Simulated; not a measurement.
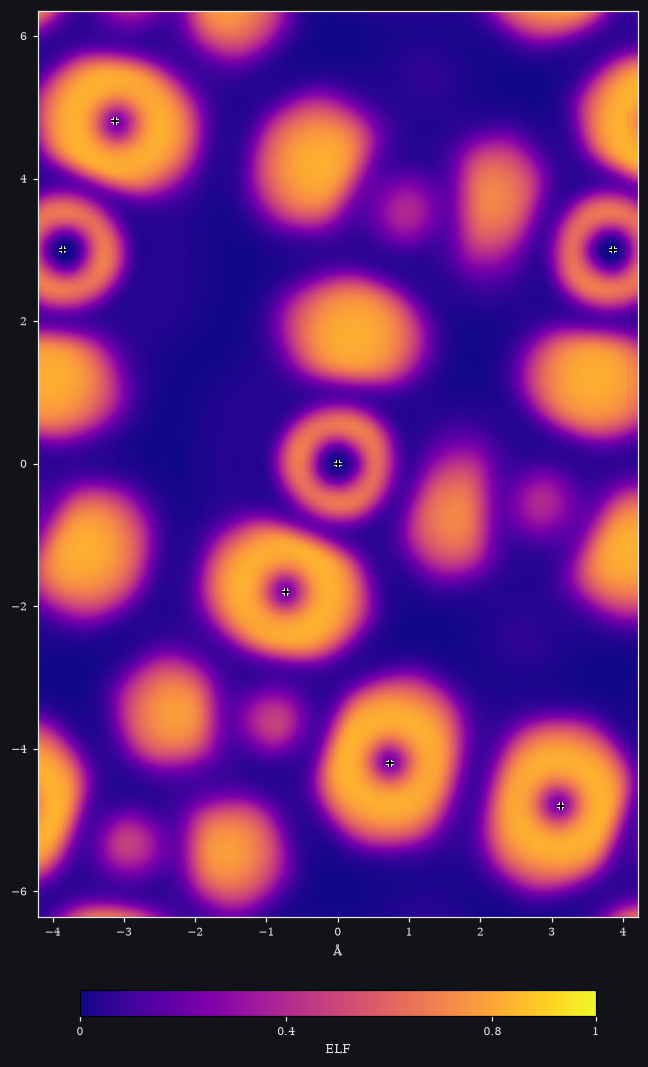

The electron localisation function on a plane through atoms (crosses mark nuclei in the plane).

Theory: DFT PBE, scalar-relativistic, plane waves, PAW.

Candidates:
A. TiO$_{2}$, a = 7.72 Å, b = 7.72 Å, c = 7.72 Å, α = 102.18°, β = 113.24°, γ = 113.24°. Space group I4₁/amd; a structure from a database of computed crystals, not necessarily the ambient phase; computed without spin polarisation.
B. Ti$_{9}$PO$_{20}$ (cell with a defect), a = 7.72 Å, b = 7.72 Å, c = 7.72 Å, α = 102.18°, β = 113.24°, γ = 113.24°. Spin-polarised.
C. ScSi$_{31}$ (cell charge −1, with a compensating background) (cell with a defect), a = 9.47 Å, b = 9.47 Å, c = 9.47 Å, α = 109.47°, β = 109.47°, γ = 109.47°. 

### Which candidate gave the map?

Candidate A: TiO$_{2}$ on the (011) plane of the calculation cell, which holds Ti and O. Ti–O (1.95 Å): the ELF peaks at about 0.85 in the valence shell of O, 0.6 Å from its nucleus, and is about 0.20 at the midpoint; no localised pair shows between them.

Wall time of the runs: PBE single point (30 atoms), 3.3 s; PBE relaxation (2 runs, 30 to 32 atoms), 11 s to 2.2 min each. They ran on 8 threads of Arm Neoverse V1 or Arm Neoverse V2. The times give a sense of scale, and aren't a controlled comparison. The hosts were shared, and the program was a development build.
